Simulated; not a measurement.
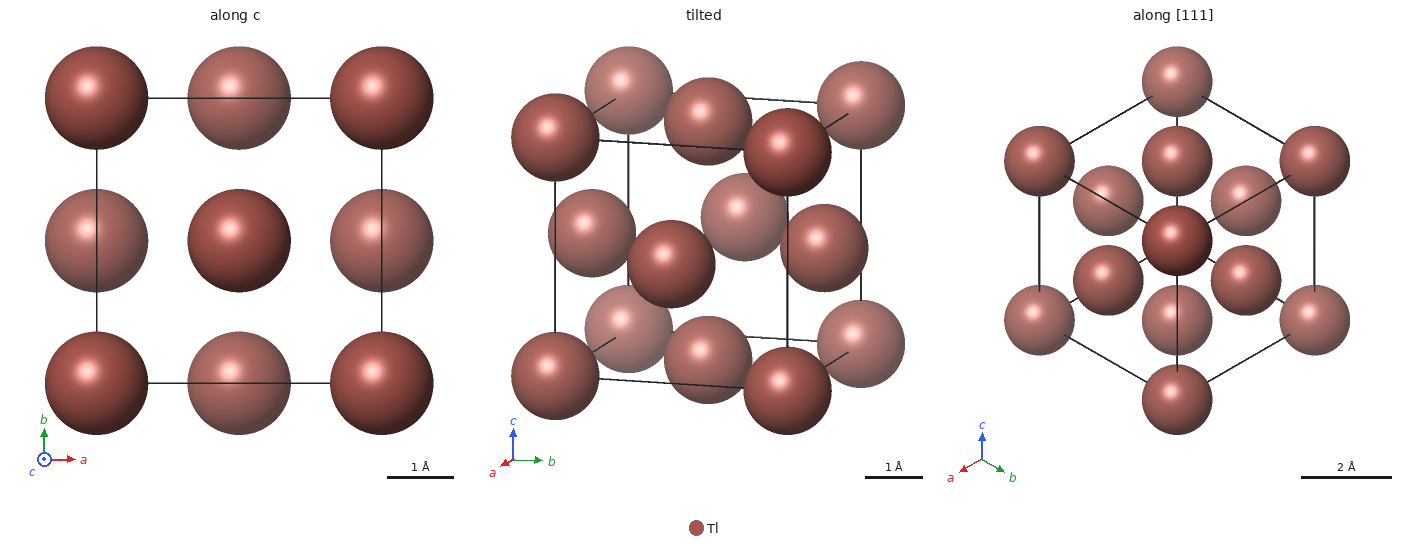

Spheres-only drawing of the structure, looking along the c axis, slightly off an axis and along [111]. The frame is the conventional unit cell; atoms at its boundary are shown with their periodic copies. Cell: a = 4.330 Å, b = 4.330 Å, c = 4.330 Å, α = 90.00°, β = 90.00°, γ = 90.00°.

- The element is thallium.
- It belongs to space group Fm-3m (No. 225) and has a face-centred cubic lattice.
- Among the common structure types it is face-centred cubic (Cu type).
- The cell holds four atoms.
- Each Tl atom is coordinated by twelve Tl in a cuboctahedral arrangement at about 3.1 Å.

Origin of the cell: a structure as deposited in the Crystallography Open Database. Earlier steps of the study may have refined or changed the cell and positions. It went into a calculation with the program.

At this level of theory the cell isn't at rest (compressed, at 37 GPa), so its distances can differ from those at equilibrium, the more so the softer the solid.

The run behind this took 4.4 s (wall time) on one thread (processor not recorded). The program was a development build.
